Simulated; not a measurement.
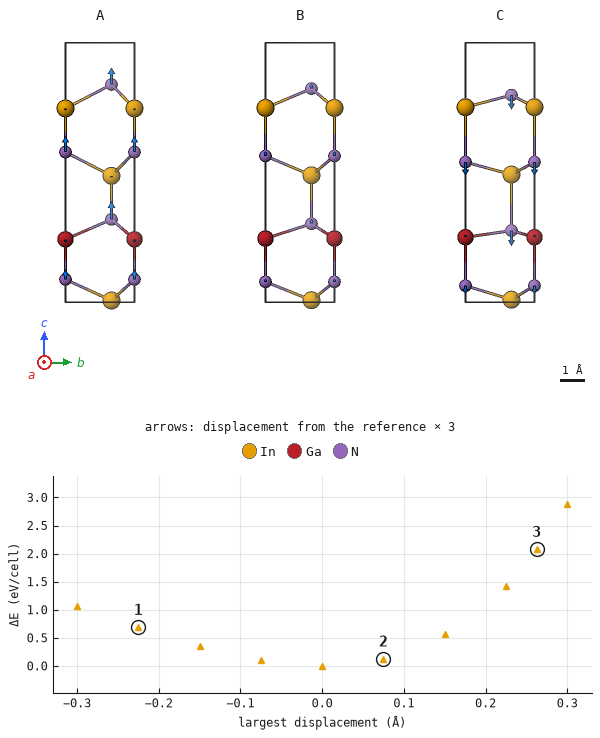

Solid In3GaN4 (P3m1): a normal mode at the zone centre is frozen in with the cell fixed, the amplitude being the largest displacement of an atom. The frames are shuffled; the numbered points of the plot belong to them. The picture is a ball-and-stick view of the cell of the calculation, repeated 1 × 1 × 1 with one cell outlined, seen along the a axis. Blue arrows: displacements from the reference.

All numbers below come from DFT PBEsol, scalar-relativistic, plane waves, PAW. Settings: plane-wave cutoff 420 eV; k-point mesh 12 × 12 × 4; occupations gaussian; smearing width 0.15 eV; no spin polarisation. Energies (free energies at the smearing named) are counted from the relaxed crystal.

Question: Which frame belongs to which numbered point?

Answer: Point 1 is frame C (the amplitude −0.225 Å, 0.69 eV/cell); 2 is frame B (the amplitude 0.075 Å, 0.12 eV/cell); 3 is frame A (the amplitude 0.2625 Å, 2.07 eV/cell). The harmonic wavenumber of the mode is 472 cm⁻¹, a stable vibration. Of the computed points the lowest is at the amplitude 0.00 Å, 0.00 eV/cell. At the ends of the scan the energy is 1.07 eV/cell (−0.30 Å) and 2.89 eV/cell (0.30 Å). The well is lopsided: at ±0.3000 Å the energy is 2.7 times higher on the positive side. At the highest point the shortest interatomic distance is 1.71 Å, against 1.93 Å in the reference. The distortion keeps the space group P3m1.

Wall-clock times, where recorded: PBEsol single point (10 runs, 8 atoms), 16 to 24 s each; PBEsol phonon run, 9.4 min. They ran on 2 threads of Arm Neoverse V1. Launch command: `dft run input.yaml --threads 2 --pin off --max-ram 5120MiB --backend cpu --events-out ev --progress --plain --runs-dir out`. The times give a sense of scale, and aren't a controlled comparison. The hosts were shared, so the times are rough. The program was a development build.
